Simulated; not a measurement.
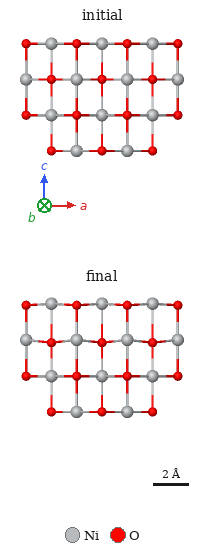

The structure of a slab of composition NiO (cut from the Fm-3m phase) before (top) and after (bottom) a constrained relaxation, at one scale.

A ball-and-stick model of the atoms within 5.8 Å of the atom that moves most (axes of the 3 × 2 repeat of the cell, outlined in the plane, without the vacuum), seen along the b axis.

Case: clean slab, lower half held. The slab is the (1 0 0) face of NiO. 4 atoms are held fixed.

Theory: DFT PBEsol, scalar-relativistic, plane waves, PAW. Set-up: plane-wave cutoff 420 eV; k-point mesh 10 × 10 × 1; occupations gaussian; smearing width 0.1 eV; collinear spin; dipole correction; atoms relaxed in a fixed cell; force threshold 0.03 eV/Å; at most 70 steps.

> Describe what moved and what it gained.

The largest move is that of an O atom, 0.13 Å along the normal (−c). Largest moves by element: O 0.13 Å, Ni 0.06 Å. The cell stays as it was. Near-neighbour distances that change, for instance: Ni–O 2.058 → 2.246 Å, Ni–O 2.058 → 1.928 Å, Ni–O 2.058 → 1.990 Å, Ni–O 2.058 → 2.090 Å. Among the angles between lasting bonds that change: O–Ni–O 180.0° → 171.0°, Ni–O–Ni 180.0° → 171.0°, Ni–O–Ni 180.0° → 174.7°. Over 5 accepted moves (6 points after the start) the energy falls by 0.216 eV per cell of the calculation. Largest force component left free by the constraints: 0.51 eV/Å at the start, 0.028 eV/Å at the end. The line search rejected the trial step at point 5 of the run, counted from 0. The program noted that the starting moments weren't kept. Cost: 6.1 min on 2 threads of Arm Neoverse V2 (shared host), peak memory 0.75 GiB.
